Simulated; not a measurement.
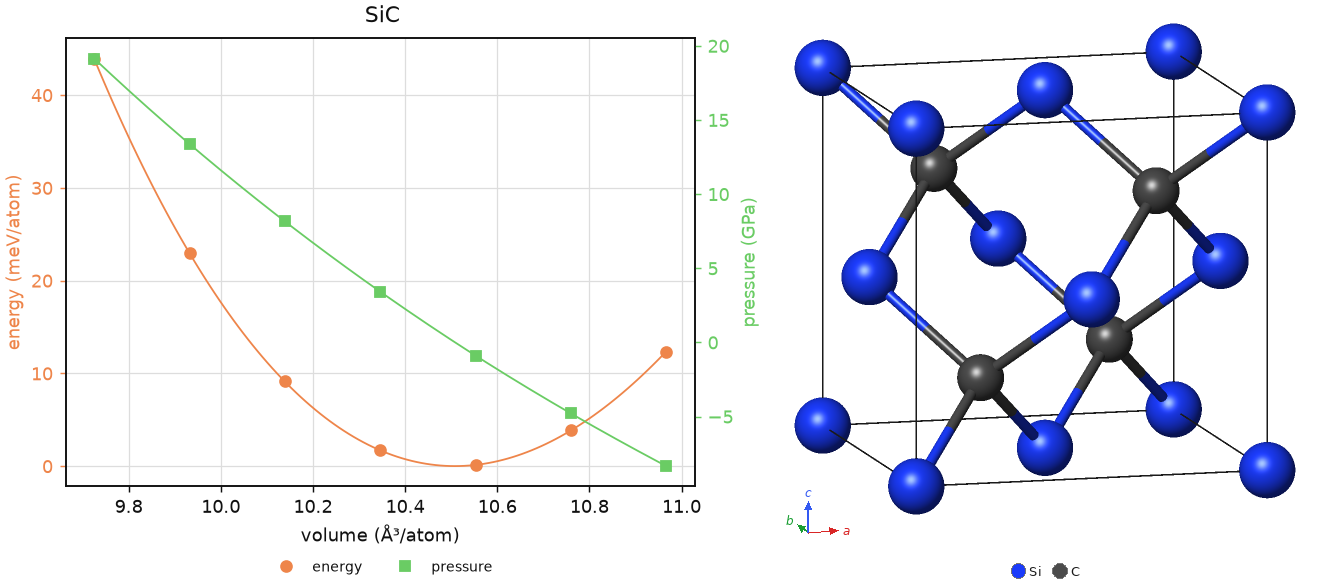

The figure shows the energy and pressure against volume for SiC, space group F-43m (No. 216). The conventional cell is drawn beside the plot.

Starting cell:
```
Si C
1.0
     0.00000    2.17900    2.17900
     2.17900    0.00000    2.17900
     2.17900    2.17900    0.00000
Si C
1 1
Direct
  0.00000 0.00000 0.00000
  0.75000 0.75000 0.75000
```

Computed with an electronic-structure code: plane-wave DFT, no spin polarisation; energies at scaled volumes of the given cell, shape and fractions fixed, counted from the fit's minimum, third-order Birch-Murnaghan fit. Level: BPBE.

```tsv
setting	value
k mesh	10×10×10
occupations	Fermi–Dirac
smearing width	0.05 eV
potentials	built-in PAW
wave cutoff	420 eV
density cutoff	1680 eV
```

Q: How stiff is the solid, and where is its volume at rest?

A: A third-order Birch–Murnaghan fit gives V0 = 10.51 Å³/atom, B0 = 212 GPa and B′ = 4.0.

Q: What does the pressure do across the range?

A: It falls from 19.14 GPa at volume 9.73 Å³/atom to −8.34 GPa at 10.97 Å³/atom, and changes sign near 10.51 Å³/atom.

Note: the functional was run on potentials made for another functional.

Run time: the BPBE equation of state behind this (2 atoms in its input) needed 4 s of wall time on 2 threads of AMD EPYC 7B13 (Zen 3). The host was shared, and the program was a development build.
